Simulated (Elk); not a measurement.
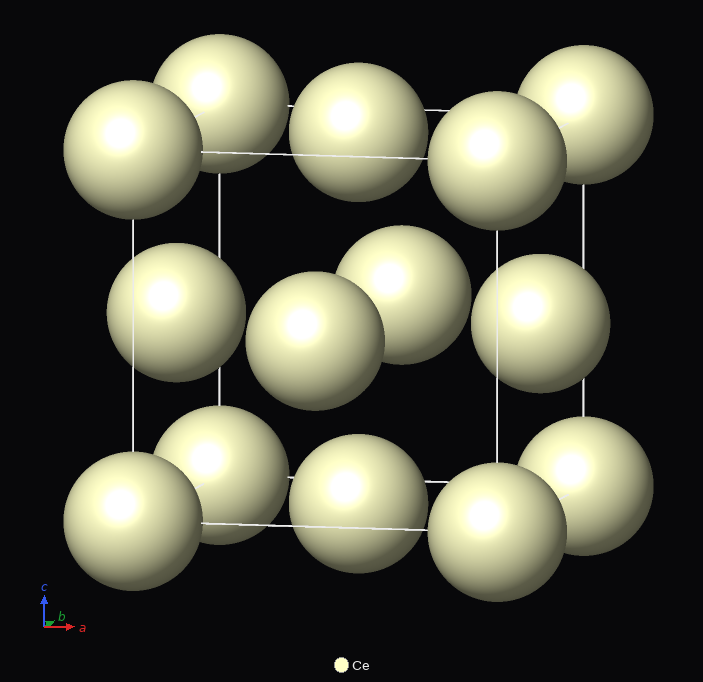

View from a general direction, drawn as a spheres-only model. The wireframe shows the conventional unit cell.

Unit-cell dimensions: a = 5.161 Å, b = 5.161 Å, c = 5.161 Å, α = 90.00°, β = 90.00°, γ = 90.00°.

**How many atoms does the cell contain?**

4 (cerium), counting shared atoms by their share.

**What lattice type does the structure have?**

Face-centred cubic.

**Give the space group.**

Fm-3m (No. 225), with Ce on 4a.

**To which structure type does it belong?**

Face-centred cubic (Cu type).

The model was built from a structure as deposited in the Crystallography Open Database. Earlier steps of the study may have refined or changed the cell and positions. It went into a calculation with Elk.

Run time: the Elk run behind this took 7.3 min on one thread (processor not recorded). Command: `OMP_NUM_THREADS=1 elk`.
